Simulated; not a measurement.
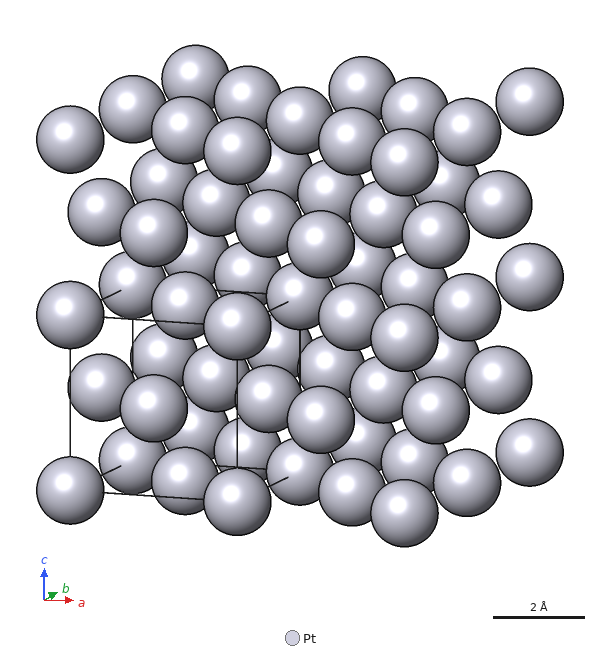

Reference structure: crystalline Pt (set up in Fm-3m). Style: spheres-only. Shown: the conventional cell (2 times the calculation's cell), repeated 2 × 2 × 2 with one cell outlined, slightly off an axis. Lengths and directions refer to the drawn axes.

The calculation used DFT r2SCAN, scalar-relativistic, plane waves, PAW. Set-up: plane-wave cutoff 500 eV; k-point mesh 18 × 18 × 14; occupations gaussian; smearing width 0.1 eV; no spin polarisation.

The variant: Strain along c alone, +3.0 %, is applied. Symmetry leaves the atoms no freedom, so this is a single point.

> What does the calculation give for the changed structure?

Some distances before and after: Pt–Pt 2.786 → 2.786 to 2.828 Å. The space group (tolerance 0.01 Å) goes from Fm-3m (No. 225) to I4/mmm (No. 139). It costs 13.1 meV per atom. The pressure goes from 0.0 to −7.3 GPa. The principal stresses (compression positive) are −8.9 GPa along c and −6.5 GPa across it. All forces vanish by symmetry.

Drawn alike, the variant:

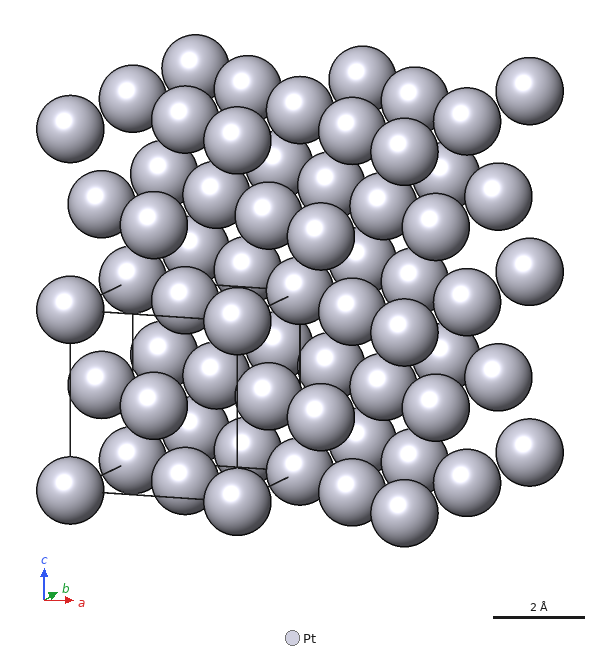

Of two of the runs behind this (r2SCAN single point; inputs of 2 atoms), the shorter needed 22 s of wall time and the longer 45 s, on one thread of AMD EPYC 7R43 (Zen 3) or Arm Neoverse V1. The hosts were shared, and the program was a development build.
